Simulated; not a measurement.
## TlF: an electron-density study

Space group P4/nmm; not relaxed (largest force 0.3 eV/Å); the calculation finds a residual pressure of about −4 GPa at this fixed cell.

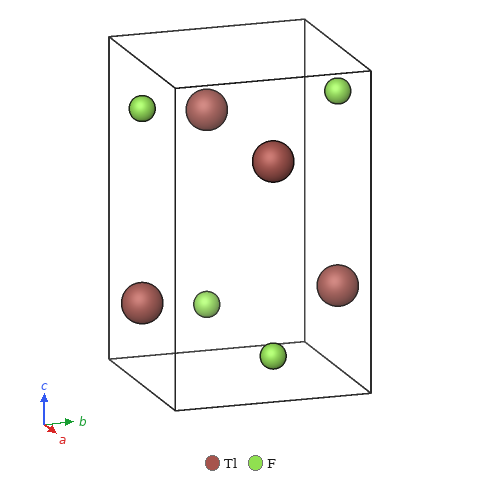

The conventional cell.

Input

```
crystal:
  lattice:
    - [3.78283, 0.0, 0.0]
    - [0.0, 3.78283, 0.0]
    - [0.0, 0.0, 6.12312]
  atoms:
    - { symbol: Tl, position: [0.5, 0.0, 0.2539] }
    - { symbol: Tl, position: [0.0, 0.5, 0.7461] }
    - { symbol: F, position: [0.5, 0.0, 0.8574] }
    - { symbol: F, position: [0.0, 0.5, 0.1426] }
basis:
  ecutwfc: 420
  fft_grid_basis: typed
kpoints:
  mp_grid: { grid: [8, 8, 6] }
hamiltonian:
  xc: lda
scf:
  occupations: { method: gaussian, width: 0.05 }
output:
  forces: true
  stress: true
  eigenvalues: true
  bader: true
  write_density: true
  volumetric_format: npy
  elf: true
```

Run with:

```sh
dft run input.yaml --threads 1 --pin off --max-ram 2560MiB --backend cpu --events-out ev --progress --plain --runs-dir out
```

The picture shows the conventional cell (a = 3.78 Å, b = 3.78 Å, c = 6.12 Å, α = 90.00°, β = 90.00°, γ = 90.00°).

All numbers below come from an electronic-structure code, DFT LDA, scalar-relativistic, plane waves, PAW.

Core electrons are frozen (PAW), so the maps are meaningful between the atoms, not at the nuclei.

## 1. Bonding charge

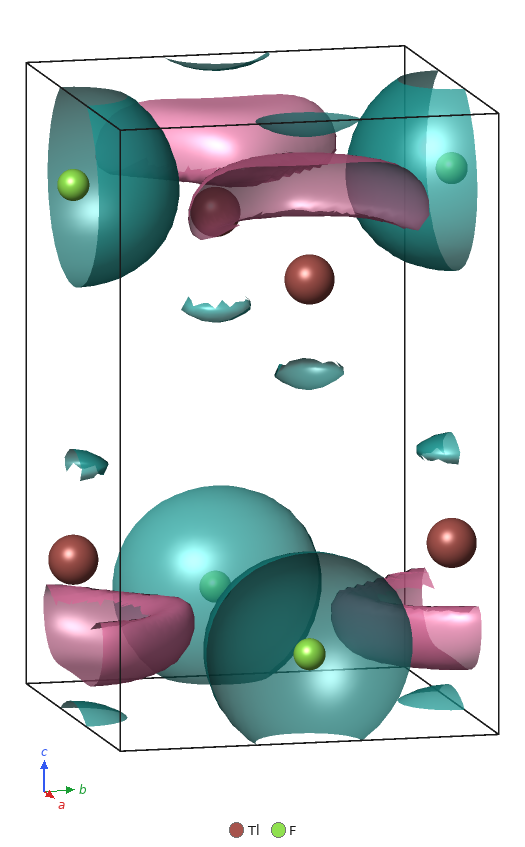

*Density of the crystal less the sum of free-atom densities: teal surfaces at +0.03 and pink ones at −0.03 e/Å³, in the conventional cell seen slightly off an axis (the regions close to the nuclei are left out). Cores are masked to 0.9 Å (Tl) and 0.6 Å (F).*

Describe the bonding charge.

F–Tl (2.43 Å): Δρ is −0.014 e/Å³ at the midpoint, so little or no bond charge builds up halfway.
- Over the whole cell, outside the masked cores, the largest gain, 0.11 e/Å³, lies 0.7 Å from a fluorine nucleus, and the largest loss, 0.04 e/Å³, lies 1.0 Å from a thallium nucleus and 1.4 Å from a fluorine one.
- In all about 0.19 e an atom is rearranged against the free atoms.
- Bader charges: Tl +0.77 and F −0.77 e.

## 2. Change of volume

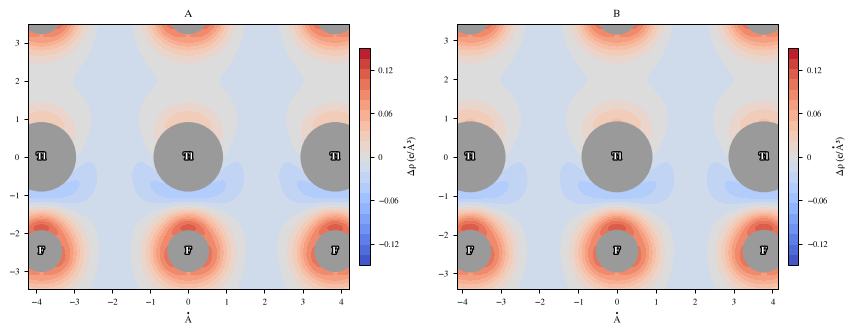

TlF: deformation density on the (100) plane of the conventional cell at two volumes, with the same fractional coordinates and one colour scale. Grey discs cover the cores. Panel A has 106 % of the volume of panel B.

What changes between the database cell and the scaled one?

From B to A, F–Tl goes from 2.43 to 2.48 Å, and Δρ at its midpoint from −0.014 to −0.013 e/Å³.
- The pressure is −3.9 GPa in B and −5.4 GPa in A.
- Bader charges stay at Tl +0.77 and F −0.77 e.
- The rearranged charge is 0.19 e an atom in B and 0.20 e in A.
- The scaled cell isn't relaxed: forces reach 0.6 eV/Å.

## 3. Moving an atom

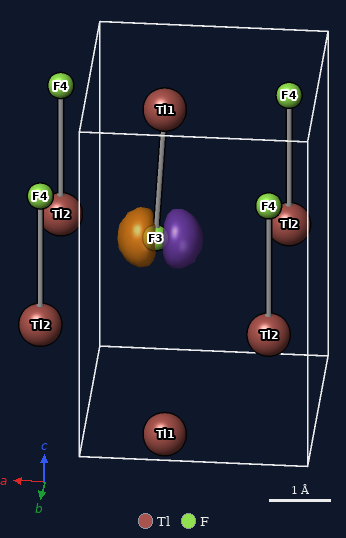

TlF: one atom of the 4-atom cell (and its periodic copies) was moved a little. Density after less density before, orange at +1 and purple at −1 e/Å³, seen at an oblique angle; cell a = 3.78 Å, b = 3.78 Å, c = 6.12 Å, α = 90.00°, β = 90.00°, γ = 90.00°. The lobes lie largely inside the PAW sphere, where the density is a smoothed one.

Not relaxed before the move (largest force component 0.3 eV/Å).

Which atom moved, and which way?

F3 moved towards the orange lobe, to the left in the picture. In the run the shift was 0.15 Å along [1 0 0] in the axes of the cell drawn.

What restoring force does the calculation give for this move?

The force on it changes by 0.04 eV/Å along the move, against it: a stiffness of about 0.26 eV/Å² for this sublattice shift.

## 4. Putting it together

Charge passes from Tl (Pauling electronegativity 1.62) to F (3.98), the direction that the scale predicts; the Bader charges fall short of whole formal charges, as they usually do. The two pressures give a mean stiffness −ΔP/Δln V of about 25 GPa over this range, with the atoms held at their fractional positions.

Run times: 22 s (base cell), 20 s (scaled cell) and 30 s (moved atom), on 1 thread of Intel(R) Xeon(R) 6975P-C (Granite Rapids) (shared host).
